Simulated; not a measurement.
Take the following structure.

```yaml
crystal:
  lattice:
    - [3.32067, 0.00000, 0.00000]
    - [-1.66034, 2.87579, 0.00000]
    - [0.00000, 0.00000, 15.26924]
  atoms:
    - { symbol: W, position: [0.33333, 0.66667, 0.25000] }
    - { symbol: W, position: [0.66667, 0.33333, 0.75000] }
    - { symbol: Se, position: [0.33333, 0.66667, 0.64009] }
    - { symbol: Se, position: [0.66667, 0.33333, 0.14009] }
    - { symbol: Se, position: [0.33333, 0.66667, 0.85991] }
    - { symbol: Se, position: [0.66667, 0.33333, 0.35991] }
```

> Describe what this structure looks like.

The stoichiometry is WSe$_{2}$. Space group: P6_3/mmc (No. 194). Lattice: primitive hexagonal. The structure is of the kind named 2H molybdenite (MoS₂) type. It has 6 atoms to the cell (2 W, 4 Se). The polyhedra are WSe6 trigonal prisms; they share edges. Around each W lie six Se in a trigonal prismatic arrangement at 2.55 Å. Each Se is bonded to three W in a trigonal pyramidal arrangement at 2.55 Å. Some metal-metal contacts may not be counted. The contacts within bonding distance build WSe2 layers parallel to (001).

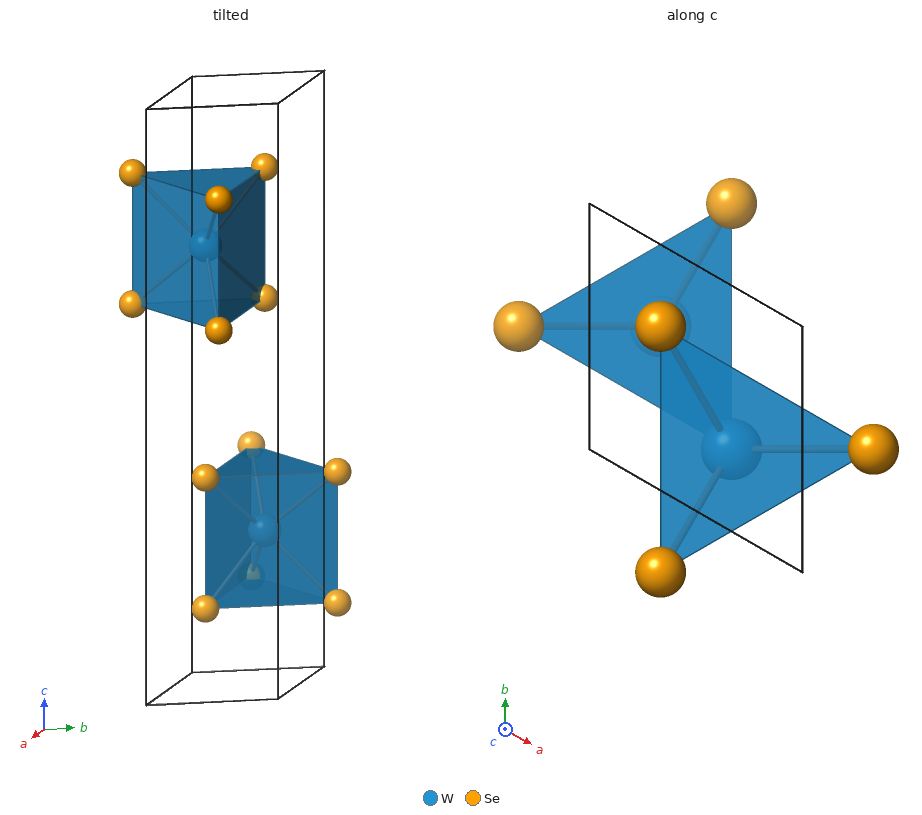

Structure drawing (polyhedral), viewed slightly off an axis and along the c axis. The outline marks the conventional unit cell. Some atoms of the next cells are drawn as well. Colours: tungsten blue, selenium orange.

Starting structure: a structure as deposited in the Crystallography Open Database. The final geometry of a relaxation with the program, DFT PBE, scalar-relativistic, plane waves, PAW is shown.

Cost: the PBE cell relaxation behind this (6 atoms in its input) needed 15 s on 4 threads of Arm Neoverse V2, with a peak memory of 0.73 GiB. Launch command: `dft run input.yaml --threads 4 --pin off --max-ram 7168MiB --backend cpu --events-out ev --progress --plain --runs-dir out`. The host was shared, so the time is rough. The program was a development build.
